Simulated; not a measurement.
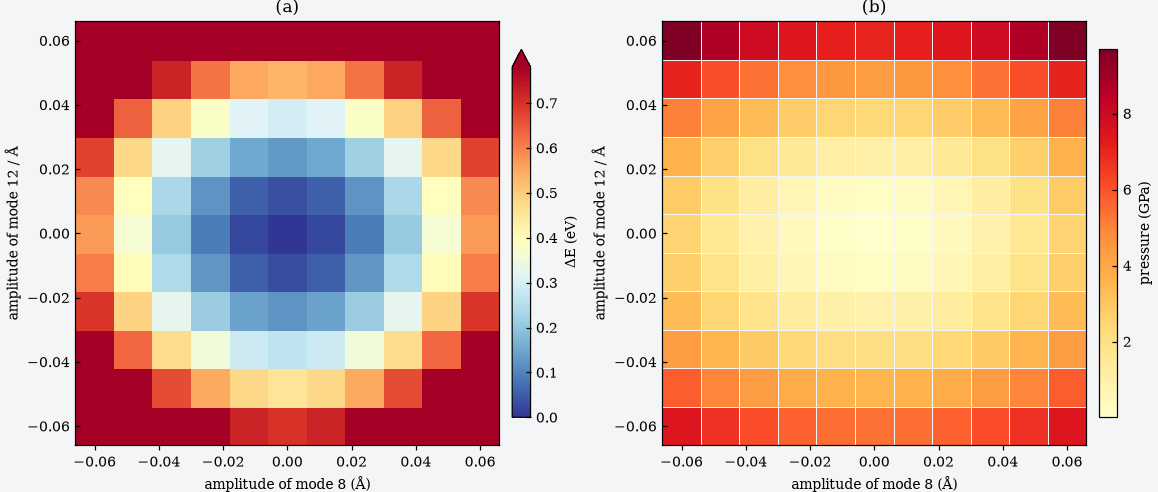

C (P6/mmm, No. 191; 4 atoms in the cell). The energy is mapped over two normal modes frozen in (zone-centre modes of the 4-atom cell of this scan, which folds in the wave vector (0, 1/2, 0) of the primitive cell). First axis: amplitude of mode 8 (1332 cm⁻¹), largest displacement. Second axis: amplitude of mode 12 (1568 cm⁻¹), largest displacement. Nothing is relaxed (the cell and all other modes fixed). Grid: 11 × 11 points; 66 points were computed and 55 follow by symmetry. Points are written as (first, second). All energies are given in eV per cell relative to the lowest grid point. Theory: DFT PBE+D3(BJ), scalar-relativistic, plane waves, PAW. Settings: cutoff 520 eV, k-mesh 18×12×10 in the order of the run's cell vectors, gaussian smearing 0.15 eV, no spin polarisation.

Panel (a) is the energy and panel (b) the computed pressure on the same grid.

In the figure: one coloured cell a grid point, one colour for all values above the top of the scale.

How does the pressure vary over the map, and what is it at the lowest grid point?

It runs from 0.0 GPa at (0.000 Å, 0.000 Å) to 9.7 GPa at (−0.060 Å, 0.060 Å). At the lowest grid point, (0.000 Å, 0.000 Å), it is 0.0 GPa.

PAW datasets: the set soft_1.

The run behind this (4 atoms in its input) took 9.7 min on 2 threads of Arm Neoverse V1. Command: `dft run input.yaml --threads 2 --pin off --max-ram 4096MiB --backend cpu --events-out ev --progress --plain --runs-dir out`. The host was shared, so the time is rough. The program was a development build.
